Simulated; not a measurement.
## A series of single points on AlP

System: AlP (P6₃mc, 4 atoms in the cell).
Method: DFT LDA, scalar-relativistic, plane waves, PAW, no spin polarisation.

The 9 runs differ only in the geometry, by a shift of atoms along one path in a fixed cell. The shift s is measured from run 5: Al2 moves along the Cartesian direction (0.00, 0.00, 1.00), and Al1 with it in fixed proportion. The structure derives from a Materials Project entry.

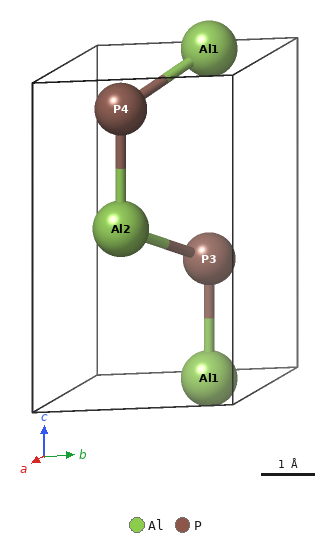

Figure 1. The structure of run 5 (ball-and-stick view of the cell of the calculation, seen slightly off an axis; atoms are numbered from 1 in the order of the input).

**Input of run 5**
```yaml
crystal:
  lattice:
    - [3.8634827889, 0.0, 0.0]
    - [-1.9317413945, 3.3458742423, 0.0]
    - [0.0, 0.0, 6.34144315]
  atoms:
    - { symbol: Al, position: [0.3333333333, 0.6666666667, 0.0118959609] }
    - { symbol: Al, position: [0.6666666667, 0.3333333333, 0.5118959609] }
    - { symbol: P, position: [0.3333333333, 0.6666666667, 0.374931] }
    - { symbol: P, position: [0.6666666667, 0.3333333333, 0.874931] }
basis:
  ecutwfc: 420
kpoints:
  mp_grid: { grid: [9, 9, 4] }
hamiltonian:
  xc: lda
scf:
  occupations: { method: gaussian, width: 0.05 }
output:
  forces: true
  stress: true
  eigenvalues: true
```

Run 7 differs from it as follows:
```diff
-    - { symbol: Al, position: [0.3333333333, 0.6666666667, 0.0118959609] }
-    - { symbol: Al, position: [0.6666666667, 0.3333333333, 0.5118959609] }
+    - { symbol: Al, position: [0.3333333333, 0.6666666667, 0.0355498826] }
+    - { symbol: Al, position: [0.6666666667, 0.3333333333, 0.5355498826] }
```

**Results, with one run withheld**

| run | shift s of Al2 (Å) | free energy per atom, from the lowest run given (meV) | pressure (GPa) | gap on the mesh (eV) | force along the path (eV/Å) |
| --- | --- | --- | --- | --- | --- |
| 1 | −0.3750 | 130.16 | 0.21 | 0.88 | 2.945 |
| 2 | −0.3000 | 77.08 | −0.53 | 1.10 | 2.672 |
| 3 | −0.2250 | 31.79 | −1.17 | 1.36 | 2.109 |
| 4 | −0.1500 | 0.00 | −1.65 | 1.65 | 1.227 |
| 5 | 0.0000 | 2.54 | −1.71 | 1.80 | −1.617 |
| 6 | 0.0750 | 51.30 | −1.06 | 1.50 | −3.661 |
| 7 | 0.1500 | ? | ? | ? | ? |
| 8 | 0.1875 | 207.88 | 1.16 | 1.08 | −7.686 |
| 9 | 0.2250 | 287.53 | 2.31 | 0.96 | −9.335 |

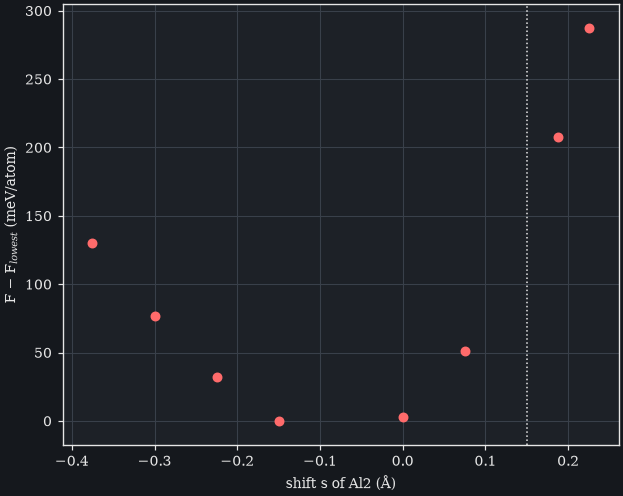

Figure 2. Free energy per atom of the runs given; the dotted line marks run 7.

What should run 7 give?

A cubic polynomial in the coordinate, fitted to the 8 runs given, misses them by at most 1.00 meV per atom. With x = s + 0.0703, it reads F = −13.257 + 24.033 x + 2501.3 x² + 2900.8 x³ (meV per atom). At run 7 it gives 144.45 meV per atom, and the run itself gives 142.91. The slope of the fit gives a force −dF/ds of −6.194 eV/Å along the path (summed over the atoms that move), and the printed forces give −6.201 eV/Å. The fit has its minimum at s = −0.0751 Å. So low a polynomial doesn't follow these energies more closely. The gap on the mesh lies between 0.88 eV (run 1) and 1.80 eV (run 5); run 7 has 1.22 eV. These are gaps of this functional on this mesh, which can miss the band edges; they aren't the measured gap.

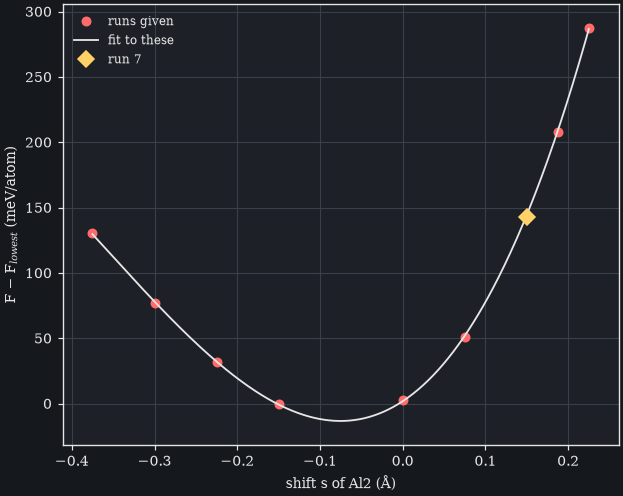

Figure 3. The fit and the withheld run.

**Output, shortened to warnings, some set-up lines, iterations and results (run 7)**
```
Basis set: ecut = 420 eV, 1617 PW (Γ)
Symmetry: 12 space group operations
k-points: 36 of 324 (time reversal used)
Initial density: superposition of atomic densities (neutral atoms: chi_scale 0, normalization atom), corrected by the library's trained network
[...]
SCF iter   1: F=—  HF=-2479.445321 eV  |F-HF|=—  |Δ(HF+E_count)|=         —  Δρ=4.15e-3  dr2=1.43e-2  ethr=1.77e-3  ⟨swp⟩=7.2  Hψ=3481  notcnv=0
SCF iter   2: F=—  HF=-2479.441217 eV  |F-HF|=—  |Δ(HF+E_count)|=   4.10e-3  Δρ=1.86e-3  dr2=1.64e-3  ethr=8.94e-5  ⟨swp⟩=2.6  Hψ=1009  notcnv=0
SCF iter   3: F=—  HF=-2479.440951 eV  |F-HF|=—  |Δ(HF+E_count)|=   2.66e-4  Δρ=5.40e-4  dr2=1.89e-4  ethr=1.03e-5  ⟨swp⟩=2.1  Hψ=720  notcnv=0
SCF iter   4: F=—  HF=-2479.440925 eV  |F-HF|=—  |Δ(HF+E_count)|=   2.60e-5  Δρ=3.34e-5  dr2=5.83e-7  ethr=1.18e-6  ⟨swp⟩=2.2  Hψ=652  notcnv=0
SCF iter   5: F=—  HF=-2479.440925 eV  |F-HF|=—  |Δ(HF+E_count)|=   2.27e-7  Δρ=7.42e-6  dr2=2.00e-8  ethr=3.64e-9  ⟨swp⟩=2.1  Hψ=741  notcnv=0
SCF iter   6: F=-2479.440925 eV  HF=-2479.440925 eV  |F-HF|=1.02e-9  |Δ(HF+E_count)|=   4.89e-9  Δρ=1.10e-6  dr2=1.18e-9  ethr=1.25e-10  ⟨swp⟩=4.2  Hψ=2436  notcnv=0
SCF 1 converged in 6 iterations: F = -2479.440925 eV  dr2 = 1.18e-9
SCF converged after 6 iterations
Free energy (F): -2479.440925 eV
Harris-Foulkes:  -2479.440925 eV  (|F-HF|=1.02e-9)
Internal energy: -2479.440925 eV  (E = F + TS)
E sigma→0 (E₀):  -2479.440925 eV
Fermi energy:    5.807572 eV
--- Per-component energies (eV) ---
  E_band       = 5.465729
  E_kinetic    = 188.356968
  E_local      = -172.086706  (includes V_loc(G=0)·N_el)
  E_nonlocal   = 93.624859
  E_hartree    = 50.653028
  E_xc         = -201.386649
  E_vxc        = -180.752329  (∫ρ·V_xc dr)
  E_paw        = -1967.182134  (= ΣΔE_a)
  E_vpaw       = -24.982797  (= ΣTr[D̂ρ^β])
  E_aug_tail   = -0.000002  (compensation charges beyond the density's cutoff)
  E_ewald      = -471.766425
  E_core_change = 0.346136  (= ΣΔE_core)
  E_smearing   = -0.000000  (= −TS)
  E_closure    = 0.000000  (closes the sum)
  Σ components = -2479.440925   (vs F -2479.440925, Δ=0.00e0)
--- Forces (eV/Å), atoms counted from 1 ---
  atom   1  Al     0.00000000     0.00000000    -3.10031516
  atom   2  Al    -0.00000000     0.00000000    -3.10031516
  atom   3  P     -0.00000000    -0.00000000     3.10032008
  atom   4  P      0.00000000     0.00000000     3.10032008
  max |Σ_I F_I| component: 9.84e-6 eV/Å
--- Stress (GPa, compression-positive) ---
       -5.318733      -0.000000       0.000000
       -0.000000      -5.318733       0.000000
        0.000000       0.000000      11.308315
  P = ⅓ Tr σ = 0.2236 GPa (2.236 kbar)
```

Run times: 9 timed runs behind this (LDA single point; inputs of 4 atoms) took 3.1 to 4.6 s of wall time each (median 3.5 s), on one thread (processor not recorded). The program was a development build.
